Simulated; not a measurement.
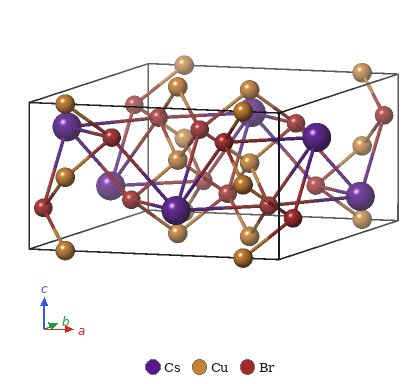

The figure gives a ball-and-stick picture of the atoms, viewed slightly off an axis. The conventional unit cell is outlined; an atom on or near a face, edge or corner is repeated at each equivalent position.

Pairs joined by sticks: Br–Cs up to 4.69 Å, Br–Cu up to 3.11 Å (cut-off distances).

The composition is CsCu2Br3.

To which atoms is each Cu bonded?

Each Cu has four Br in a distorted tetrahedral arrangement. Some metal-metal contacts may not be counted.

Does the bonding give isolated units, chains, sheets or a framework?

With all bonds counted the structure is a three-dimensional framework. Leaving out the bonds to Cs, what remains is Cu2Br3 chains along [001].

The structure was taken from a structure as deposited in the Crystallography Open Database, scaled to 102.7 % of the listed volume. Atoms and cell were optimised with DFT, PAW plane waves, PBE.

The run behind this (12 atoms in its input) took 5.1 min (wall time) on 2 threads (processor not recorded). Launch command: `dft run input.yaml --threads 2 --pin off --max-ram 2560MiB --backend cpu --events-out ev --progress --plain --runs-dir out`. The program was a development build.
